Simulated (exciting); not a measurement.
## CdO: 7 runs along one coordinate

System: CdO (Fm-3m, 2 atoms in the cell).
Method: Kohn-Sham DFT of a periodic cell, PBE, all-electron LAPW+lo, shipped species files, no spin polarisation (exciting sodium).

The 7 runs differ only in the geometry, by an even scaling of the cell at fixed fractional positions. The structure derives from an entry of the Crystallography Open Database.

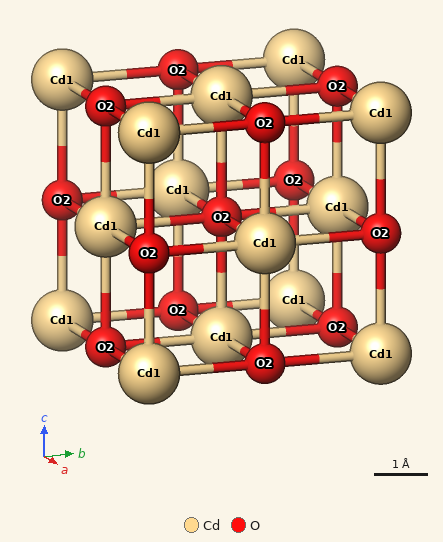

Figure 1. The structure of run 4 (ball-and-stick view of the cell 4 times as large as that of the calculation, set on its symmetry axes, seen slightly off an axis; atoms are numbered from 1 in the order of the input).

### Input of run 4
```
<input>
  <title>CdO</title>
  <structure speciespath="./" tshift="false">
    <crystal scale="1">
      <basevect>0.000000000000 4.439911529808 4.439911529808</basevect>
      <basevect>4.439911529808 0.000000000000 4.439911529808</basevect>
      <basevect>4.439911529808 4.439911529808 0.000000000000</basevect>
    </crystal>
    <species speciesfile="Cd.xml" rmt="2.29">
      <atom coord="0.000000000000 0.000000000000 0.000000000000"/>
    </species>
    <species speciesfile="O.xml" rmt="1.45">
      <atom coord="0.500000000000 0.500000000000 0.500000000000"/>
    </species>
  </structure>
  <groundstate do="fromscratch" ngridk="10 10 10" rgkmax="7" gmaxvr="14" lmaxapw="10" lmaxmat="10" lmaxvr="8" xctype="GGA_PBE" stype="Fermi Dirac" swidth="0.00183747" nempty="10" ValenceRelativity="iora*" epsengy="1e-06" epspot="1e-06" maxscl="80" tforce="true" outputlevel="normal"/>
</input>
```

Command:
```bash
OMP_NUM_THREADS=1 exciting_smp
```

Lattice vectors (Å) and fractional positions of run 4:
```
   0.000000    2.349500    2.349500
   2.349500    0.000000    2.349500
   2.349500    2.349500    0.000000
Cd  0.000000  0.000000  0.000000
O   0.500000  0.500000  0.500000
```

Run 2 has the same physical settings and fractional positions; its lattice vectors (Å) are:
```
   0.000000    2.317746    2.317746
   2.317746    0.000000    2.317746
   2.317746    2.317746    0.000000
```

### Results, with one run withheld

```csv
run,volume per atom (Å³),"free energy per atom, from the lowest run given (meV)"
1,12.191,66.23
2,12.451,?
3,12.710,23.49
4,12.970,10.63
5,13.229,3.11
6,13.488,0.00
7,13.748,0.77
```

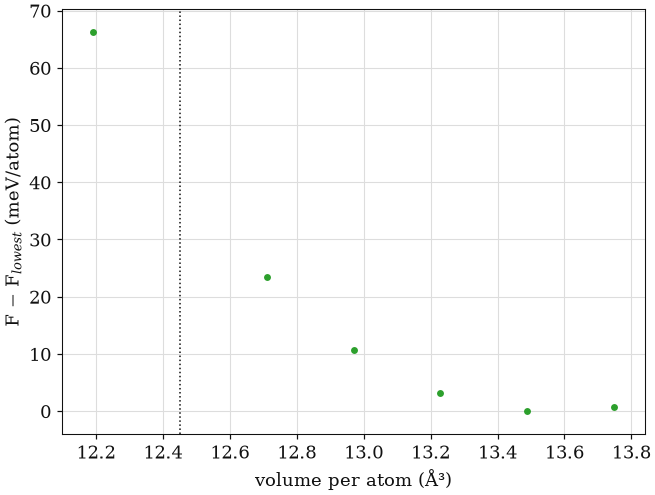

Figure 2. Free energy per atom of the runs given; the dotted line marks run 2.

What should run 2 give?

A cubic polynomial in V^(−2/3) (the Birch–Murnaghan form), fitted to the 6 runs given, misses them by at most 0.10 meV per atom. With x = V^(−2/3) − 0.18051 Å⁻², it reads F = 8.2306 + 3650.1 x + 3.9865e+05 x² + 8.4126e+05 x³ (meV per atom). At run 2 it gives 41.65 meV per atom, and the run itself gives 41.58. The fit has its minimum at 13.559 Å³ per atom, where V d²F/dV² gives 126 GPa: the bulk modulus at this level, since symmetry fixes the shape and the positions.

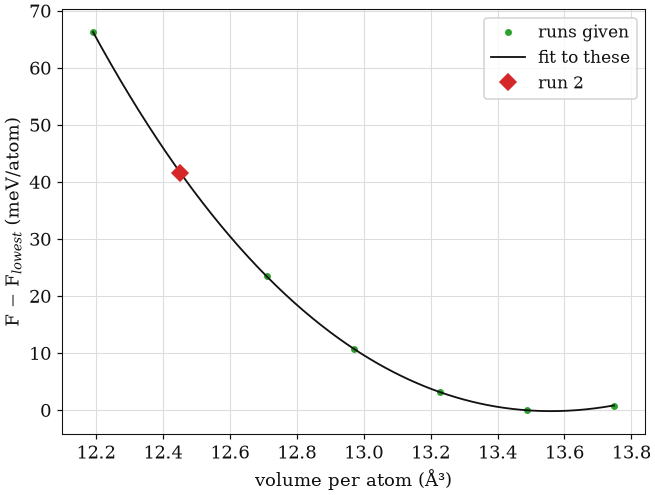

Figure 3. The fit and the withheld run.

### Some lines of the output (run 2)
```
[...]
 Fermi energy                               :         0.25852687
 DOS at Fermi energy (states/Ha/cell)       :         1.06624076
 Absolute change in total energy   (target) :  0.193332E-05  ( 0.100000E-05)
 Total energy                               :     -5671.27967848
 DOS at Fermi energy (states/Ha/cell)       :         1.06624010
 Absolute change in total energy   (target) :  0.209221E-05  ( 0.100000E-05)
 Total energy                               :     -5671.27967830
 DOS at Fermi energy (states/Ha/cell)       :         1.06623848
 Absolute change in total energy   (target) :  0.185419E-06  ( 0.100000E-05)
 Total energy                               :     -5671.27967834
 DOS at Fermi energy (states/Ha/cell)       :         1.06623858
 Absolute change in total energy   (target) :  0.417758E-07  ( 0.100000E-05)
 Total energy                               :     -5671.27967835
 DOS at Fermi energy (states/Ha/cell)       :         1.06623873
```

Wall-clock times with 2 atoms in the input: PBE single point, 85 s; PBE equation of state (6 runs), 81 s to 1.7 min each. They ran on one thread of Intel Xeon 6975P-C (Granite Rapids). The times give a sense of scale, and aren't a controlled comparison. The hosts were shared, so the times are rough.
